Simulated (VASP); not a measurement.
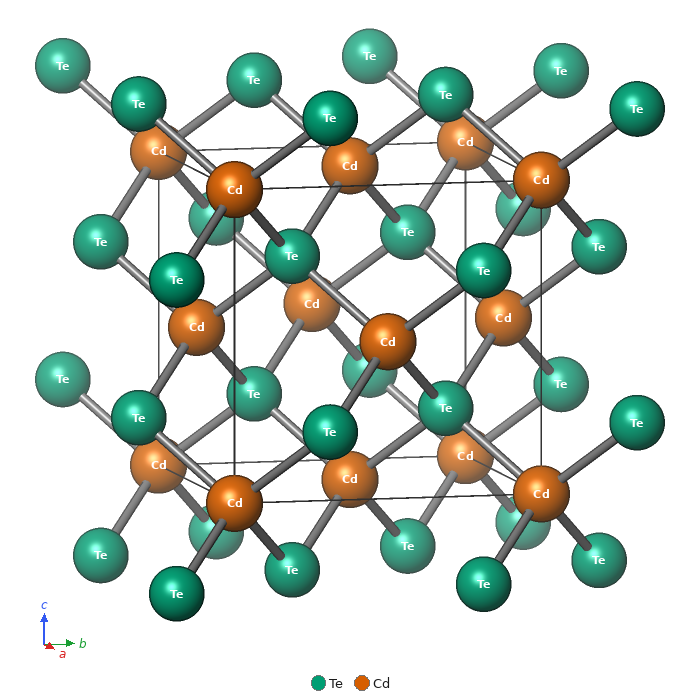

CdTe (space group F-43m, No. 216): the end point of a relaxation with VASP Kohn-Sham DFT of a periodic cell, BLYP with D3, VASP PAW PBE potentials, recommended (VASP).

Bonds are taken as Cd–Te below 3.2 Å. The graph is simplified in the usual way: terminal and isolated atoms are pruned, two-connected atoms become edges.

**What kind of net remains, and which atoms are its nodes?**

A uninodal 4-connected, three-periodic net: Te and Cd are 4-connected nodes.

**Which named net is it?**

It is the dia net, known from diamond, zinc blende and cristobalite.

**Is the net interpenetrated?**

It is a single net, without interpenetration.

**How many nodes does the smallest cycle have?**

Six.

**Give the point symbol of each node (shortest cycle at each angle).**

Te and Cd: 6⁶.

The simplified net, drawn on the atoms' positions. Nodes are coloured by element. Edges to nodes outside the piece are drawn as stubs.

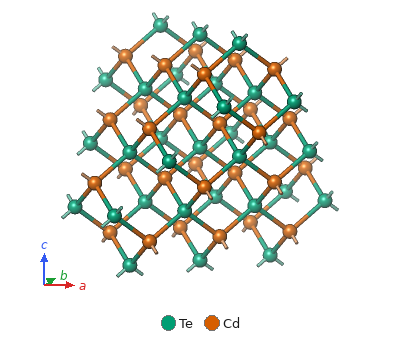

The BLYP+D3 cell relaxation behind this (2 atoms in its input) needed 1.7 min on one MPI rank of Intel Xeon Platinum 8488C (Sapphire Rapids). Command: `mpirun -np 1 vasp_std > vasp.out`. The host was shared with other jobs, which can slow a run.
